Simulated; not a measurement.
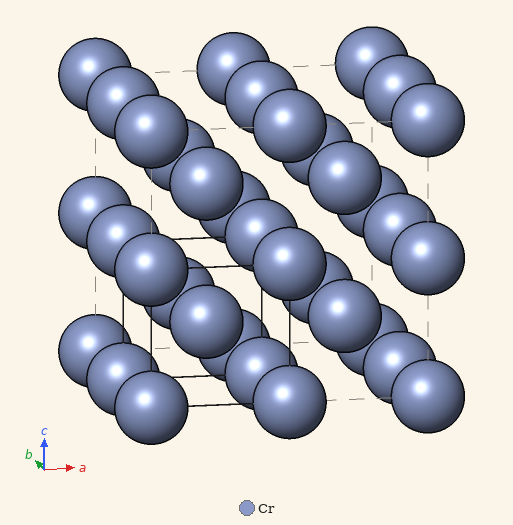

Structure drawing (spheres-only), viewed slightly off an axis. One conventional unit cell is drawn solid; the view covers 2×2×2 cells.

Explain the picture.

- The element is chromium.
- Space group: Im-3m (No. 229). Lattice: body-centred cubic.
- It belongs to the family called body-centred cubic (W type).
- The cell holds two atoms.
- Cr is surrounded by eight Cr in a cubic arrangement. Not all metal-metal contacts are counted.

The initial geometry was a structure as deposited in the Crystallography Open Database. The cell was then strained or its atoms displaced on purpose. It went into a calculation with the program.

At this level of theory the cell isn't at rest (stretched, at -22 GPa), so its distances can differ from those at equilibrium, the more so the softer the solid.

A run of the PBEsol single point behind this needed 5.3 s (wall time) on one thread of Intel Xeon at 2.5 GHz (Skylake/Cascade Lake), with a peak memory of 0.34 GiB. The host was shared, and the program was a development build.
